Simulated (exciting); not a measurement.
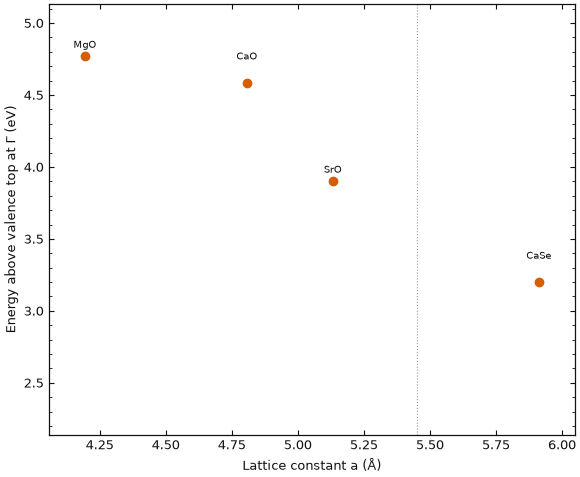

Lowest conduction level at Γ, counted from the valence-band top at Γ, for five rocksalt crystals against the lattice constant, each in its database cell. All by exciting with PBEsol, without spin-orbit coupling, no moments; potentials: all-electron LAPW+lo, shipped species files, valence relativity iora*.

| compound | a (Å) | k mesh | Γ (eV) | smallest gap found (eV) |
| --- | --- | --- | --- | --- |
| MgO | 4.194 | 11×11×11 | 4.77 | 4.77 |
| CaO | 4.807 | 10×10×10 | 4.58 | 3.56 |
| SrO | 5.133 | 9×9×9 | 3.90 | 3.21 |
| CaSe | 5.912 | 8×8×8 | 3.20 | 1.94 |

Q: MgSe (a = 5.451 Å, dotted line) is left out. Estimate its value at Γ.

A: A straight line through the other values at Γ gives 3.69 eV. The run gives 2.50 eV at Γ, so the line misses by 1.19 eV: a straight line in the lattice constant doesn't capture this level.

Q: Does the value at Γ follow the lattice constant?

A: Loosely: it tends to fall by about 1.2 eV per Å (correlation −0.83). More than one element changes from compound to compound, so size isn't the only cause. The lowest value is 2.50 eV (MgSe) and the highest 4.77 eV (MgO).

LDA, GGA and most meta-GGA functionals understate gaps. MgO and CaO: the cell is a database's computed one. MgSe and CaSe: spin-orbit coupling is left out, which matters for Se. The cells aren't all at rest for this functional, so they lie at different pressures. In CaO, SrO, MgSe and CaSe the smallest gap lies off the points plotted.

Wall-clock times with 2 atoms in the input: PBEsol single point (2 runs), 2 to 2.5 min each; PBEsol band structure (3 runs), 3.4 to 5.6 min each. They ran on one thread of Arm Neoverse V1 or Arm Neoverse V2. Launch command: `OMP_NUM_THREADS=1 exciting_smp`. Each time covers all that its run computed. The hosts were shared, so the times are rough.
